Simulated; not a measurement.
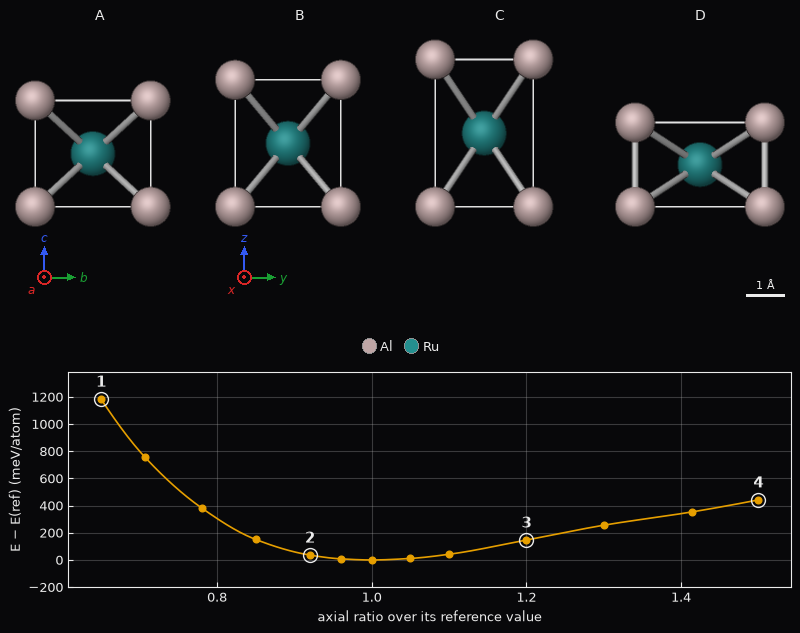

A crystal of AlRu (Pm-3m): the ratio of the cell's length along z to its lengths across, counted as 1 for the reference, is changed at fixed volume (a tetragonal or Bain path), with the atoms kept at their fractional coordinates. x, y and z are the Cartesian axes of the input. The frames are shuffled; the numbered points of the plot belong to them. Style: ball-and-stick. Shown: the cell of the calculation, along the a axis.

All numbers below come from an electronic-structure code, DFT PBEsol, scalar-relativistic, plane waves, PAW. (plane-wave cutoff 420 eV; k-point mesh 22 × 22 × 22; occupations gaussian; smearing width 0.15 eV; no spin polarisation). Energies (free energies at the smearing named) are counted from the relaxed crystal.

**Which frame belongs to which numbered point?**

Point 1 is frame D (the relative ratio 0.65, 1184 meV/atom); 2 is frame A (the relative ratio 0.92, 36 meV/atom); 3 is frame B (the relative ratio 1.20, 147 meV/atom); 4 is frame C (the relative ratio 1.50, 442 meV/atom). Of the computed points the lowest is at the relative ratio 1.00, 0 meV/atom. At the ends of the scan the energy is 1184 meV/atom (0.65) and 442 meV/atom (1.50). The distortion takes the space group from Pm-3m to P4/mmm. At the relative ratio 1.50 the cell of the drawing goes a 2.976 → 2.600 Å, b 2.976 → 2.600 Å, c 2.976 → 3.900 Å.

Cost: 13 of the runs behind this (PBEsol single point; inputs of 2 atoms) took 2.6 to 8.9 s of wall time each (median 6.5 s), on one thread of AMD EPYC 9R45 (Zen 5). Launch command: `dft run input.yaml --threads 1 --pin off --max-ram 2560MiB --backend cpu --events-out ev --progress --plain --runs-dir out`. The hosts were shared, and the program was a development build.
